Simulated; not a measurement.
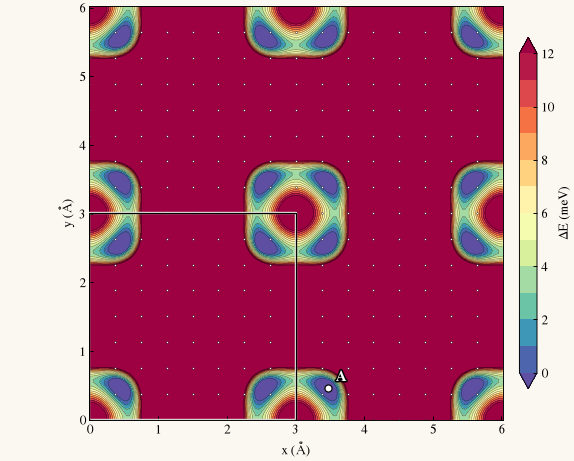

Cl on a MgO(100) slab cut from the Fm-3m phase, its upper half relaxed before the scan (24 atoms of substrate and one adsorbate in a 2 × 2 cell). Cl is moved over the surface cell; relaxed at each place: the height of the adsorbate's atoms; substrate rigid; the origin of the map has the adsorbate above O21. Places are given modulo a cell vector. The map is drawn in real space over the plane of the surface. The grid has 8 × 8 points; 15 points were computed and 49 follow by symmetry. Places are given in fractions of the 1 × 1 surface cell. All energies are given in meV relative to the lowest grid point. The calculation used an electronic-structure code, DFT PBE, scalar-relativistic, plane waves, PAW. Settings: cutoff 420 eV, k-mesh 5×5×1, gaussian smearing 0.05 eV, spin-polarised.

In the figure: filled contours, dots at the grid points, the outline of one cell of the 2 × 2 shown, one colour for all values above the top of the scale, the point A. Between grid points the surface is interpolated.

> Find the lowest pass out of the well at A.

The easiest path leads from the well at about (0.15, 0.15) of the cell vectors to a well of about the same depth at about (0.85, 0.15) of the cell vectors. Its highest point lies about 5.5 meV above the bottom of the first well on the interpolated surface, at about (1.00, 0.19) of the cell vectors. This is the barrier on the constrained surface; relaxing the other coordinates would change it.

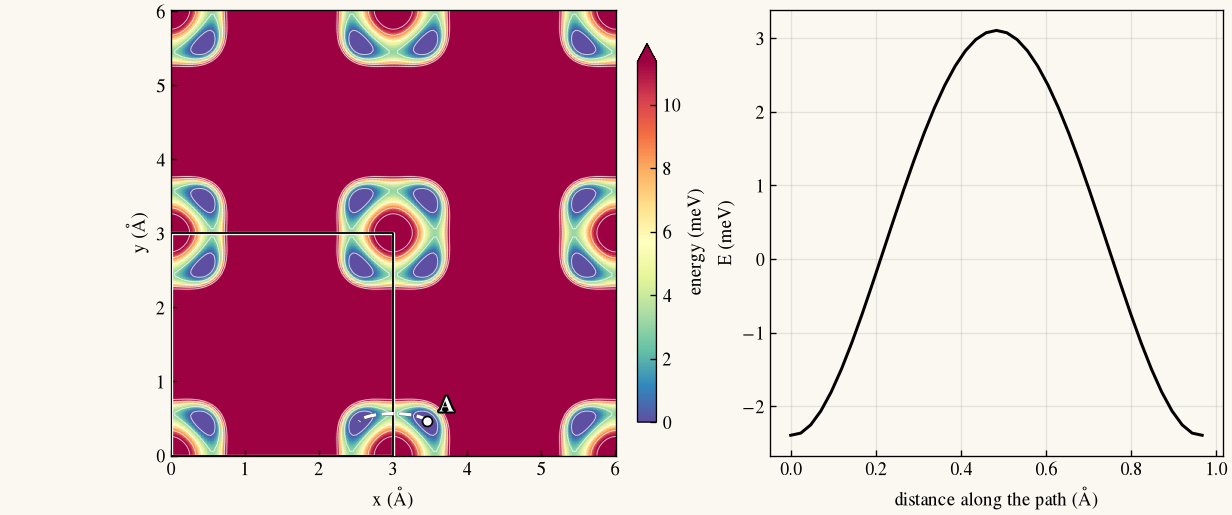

Drawn: a smooth colour map with a few white contour lines, a line along the lowest path, the outline of one cell of the 2 × 2 shown, one colour for all values above the top of the scale, the energy along the path at the right. Between grid points the surface is interpolated.

PAW datasets: the set soft_1.

Cost: the run behind this (25 atoms in its input) took 73 min of wall time on 8 threads of Arm Neoverse N1. Command: `dft run input.yaml --threads 8 --pin off --max-ram 22528MiB --backend cpu --events-out ev --progress --plain --runs-dir out`. The host was shared, so the time is rough. The program was a development build.
